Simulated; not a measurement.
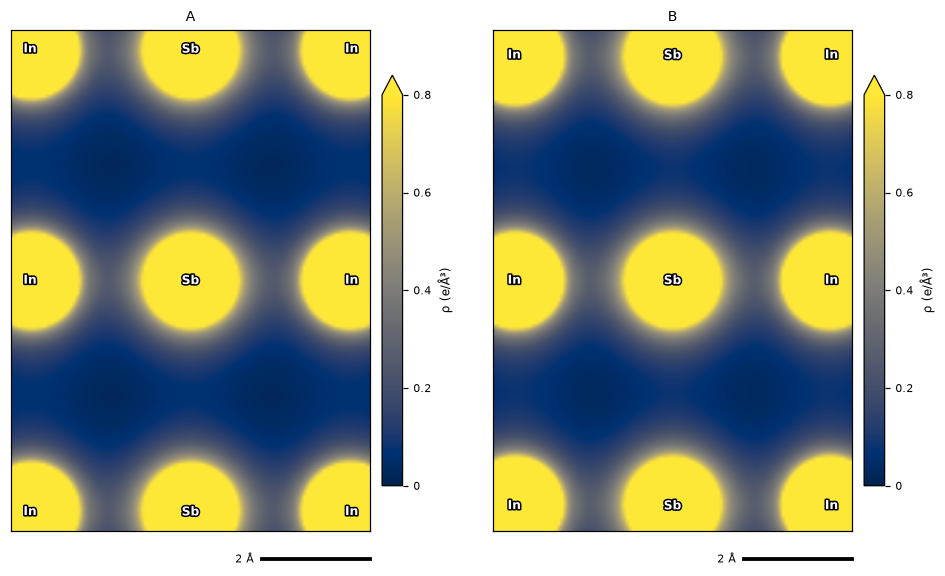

InSb. The valence electron density of two cells that differ in size and shape, on the (11̄0) plane of each (indices in the axes of the calculation cell), at one length scale and on one colour scale; one has 25.5 and the other 27.3 Å³ an atom.

Level of theory: DFT LDA, scalar-relativistic, plane waves, PAW.

The density is the valence pseudo-density of a PAW calculation; it isn't the true density close to the nuclei.

The larger cell:

```
In Sb
1.0
     3.04829    0.00000    0.00000
     0.00000    3.00828    0.00000
     0.00000    0.00000    5.95227
In Sb
1 1
Direct
  0.00000 0.00000 0.00000
  0.00000 0.00000 0.50000
```

The smaller cell: a = 2.888 Å, b = 3.008 Å, c = 5.871 Å, α = 90.00°, β = 90.00°, γ = 90.00°.

**Which panel shows the smaller cell, and what does the compression change?**

Panel B is the smaller cell, by 7 % in volume. From the larger cell to the smaller, the shortest In–Sb contact goes from 2.98 to 2.94 Å, and the density at its midpoint from 0.26 to 0.28 e/Å³; the pressure goes from 0.0 to 4.5 GPa.

PAW datasets: the set soft_1.

Cost: of two timed runs behind this (LDA single point; inputs of 2 atoms), the shorter took 24 s of wall time and the longer 25 s, on one thread of Arm Neoverse V1. The hosts were shared, so the times are rough. The program was a development build.
